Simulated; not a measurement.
PbSe

Input file:

```
crystal:
  lattice:
    - [12.2988173383, 0.0, 0.0]
    - [0.0, 4.3321113901, 0.0]
    - [0.0, 0.0, 4.3331880565]
  atoms:
    - { symbol: Pb, position: [0.8750081447, 0.75, 0.750359661] }
    - { symbol: Pb, position: [0.3750081447, 0.75, 0.749640339] }
    - { symbol: Pb, position: [0.1249918553, 0.25, 0.249640339] }
    - { symbol: Pb, position: [0.6249918553, 0.25, 0.250359661] }
    - { symbol: Se, position: [0.6250492794, 0.75, 0.7501593421] }
    - { symbol: Se, position: [0.1250492794, 0.75, 0.7498406579] }
    - { symbol: Se, position: [0.3749507206, 0.25, 0.2498406579] }
    - { symbol: Se, position: [0.8749507206, 0.25, 0.2501593421] }
basis:
  ecutwfc: 420
kpoints:
  mp_grid: { grid: [4, 8, 8] }
hamiltonian:
  xc: pbe
  dispersion: d3bj
scf:
  occupations: { method: gaussian, width: 0.02 }
output:
  forces: true
  stress: true
  eigenvalues: true
  write_density: true
  write_potential: true
  elf: true
  volumetric_format: npy
relax:
  adjacent_minimum: "off"
  f_tol: 0.02
  max_steps: 70
  cell: { stress_tol: 0.1 }
```

Command:

```sh
dft run input.yaml --threads 2 --pin off --max-ram 5120MiB --backend cpu --events-out ev --progress --plain --runs-dir out
```

The fields are those of the relaxed geometry.

Space group Fm-3m; a cell that goes back to a database of computed crystals (as listed there, or changed since), not necessarily the ambient phase.

Level of theory: DFT PBE+D3(BJ), scalar-relativistic, plane waves, PAW.

The density is the valence pseudo-density of a PAW calculation; it isn't the true density close to the nuclei.

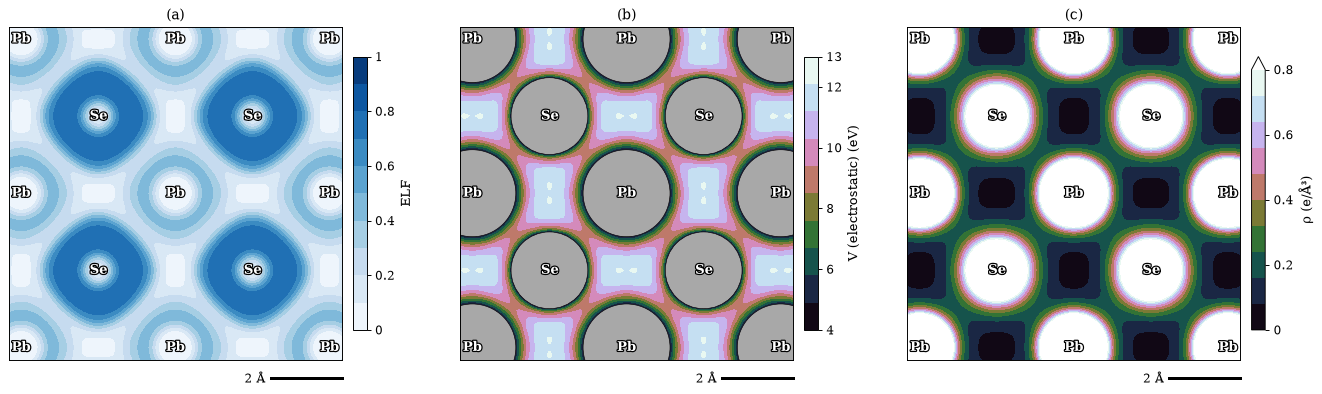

Figure 1. (a) electron localisation function; (b) electrostatic potential (local pseudopotential plus Hartree) felt by an electron; (c) valence pseudo-density on the (100) plane of the calculation cell. Grey discs cover the atomic cores in the potential map.

**What does the map show?**

- The plane passes through Pb and Se nuclei.
- Pb–Se (3.07 Å): ρ at the midpoint is about 0.21 e/Å³; the ELF is about 0.30 at the midpoint.
- Between the atoms the lowest density in this plane is 0.05 e/Å³.
- Outside the cores the potential energy rises away from the atoms and is highest about 2.0 Å from the nearest atoms; its zero is arbitrary.

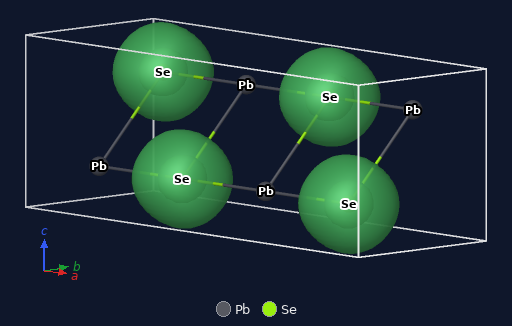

Figure 2. Isosurface of the ELF at 0.7 (green), seen at an oblique angle. Only the valence region is drawn (cores and ρ < 0.01 e/Å³ removed). Sticks mark near contacts.

**Describe the localisation domains.**

The ELF exceeds this value in four regions wrapped around Se (the valence shell of each), counted in one cell of 8 atoms. Regions shared between cells count once.

**Does the calculation make it a metal, or give it a gap?**

It is gapped, with a Kohn–Sham gap of 0.31 eV on the k-point mesh, an upper bound to the gap of this method.

Time and hardware: the PBE+D3(BJ) cell relaxation behind this (8 atoms in its input) took 2.9 min on 2 threads of Arm Neoverse V1, with a peak memory of 1.1 GiB. The host was shared with other jobs. The program was a development build.
